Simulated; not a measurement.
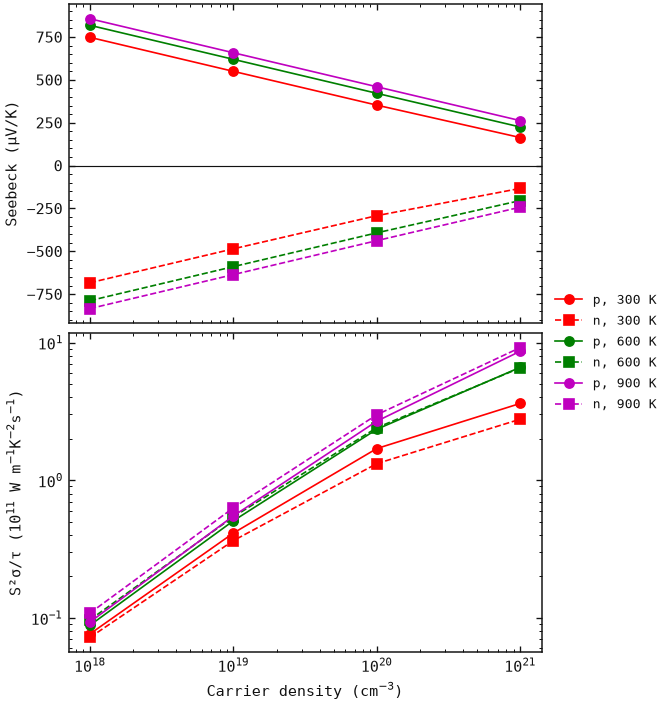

Seebeck coefficient and power factor over the relaxation time against doping (rigid bands, constant relaxation time, mean of three directions).

Structure: BaTiO$_{3}$, space group R3m, 5 atoms in the cell.

Method: DFT PBE+U, scalar-relativistic, plane waves, PAW, Ueff = 4 eV on Ti d, no spin polarisation, 6×6×6 k mesh, 420 eV cutoff.

Q: What are the Seebeck coefficients at 300 K and 10¹⁹ cm⁻³, and what do they say about the bands?

A: At 300 K and 10¹⁹ cm⁻³ the Seebeck coefficient is 549 μV/K for holes and −486 μV/K for electrons; the larger size for holes shows the larger density-of-states mass of the valence band.

Q: How does the Seebeck coefficient move with doping and temperature?

A: At 300 K it goes from 748 to 163 μV/K for holes and from −684 to −134 μV/K for electrons between 10¹⁸ cm⁻³ and 10²¹ cm⁻³, so its size falls as carriers are added. At 10¹⁹ cm⁻³ the hole value goes from 549 to 658 μV/K on heating to 900 K.

The bands are interpolated from a finite k mesh, so the values are approximate.

The run behind this (5 atoms in its input, 2 SCF iterations) took 5.2 min on 2 threads of Arm Neoverse V1, with a peak memory of 1.2 GiB. Launch command: `dft run input.yaml --threads 2 --pin off --max-ram 7168MiB --backend cpu --events-out ev --progress --plain --runs-dir out`. The host was shared, and the program was a development build.
